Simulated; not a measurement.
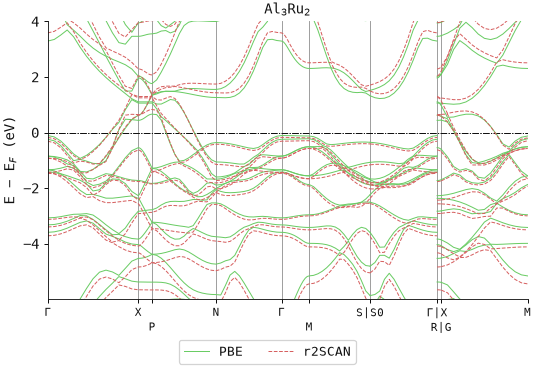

Band structures of Al$_{3}$Ru$_{2}$, space group I4/mmm, 5 atoms in the cell, by two methods on the same cell. Each is counted from its own Fermi level.

How do the methods compare?

Both give a metal. The 5 bands that come within 1 eV of the Fermi level differ by 0.09 eV on average and by 0.20 eV at most (between X and P).

Settings. PBE: DFT PBE, scalar-relativistic, plane waves, PAW, no spin polarisation, 16×16×16 k mesh, 420 eV cutoff, Gaussian smearing of 0.1 eV. r2SCAN: DFT r2SCAN, scalar-relativistic, plane waves, PAW, no spin polarisation, 16×16×16 k mesh, 500 eV cutoff, Gaussian smearing of 0.1 eV.

Of two timed runs behind this, the shorter took 6.8 min of wall time and the longer 11 min, on one thread of AMD EPYC 7571 or Intel Xeon at 2.5 GHz (Skylake/Cascade Lake). Shared hosts; development build.
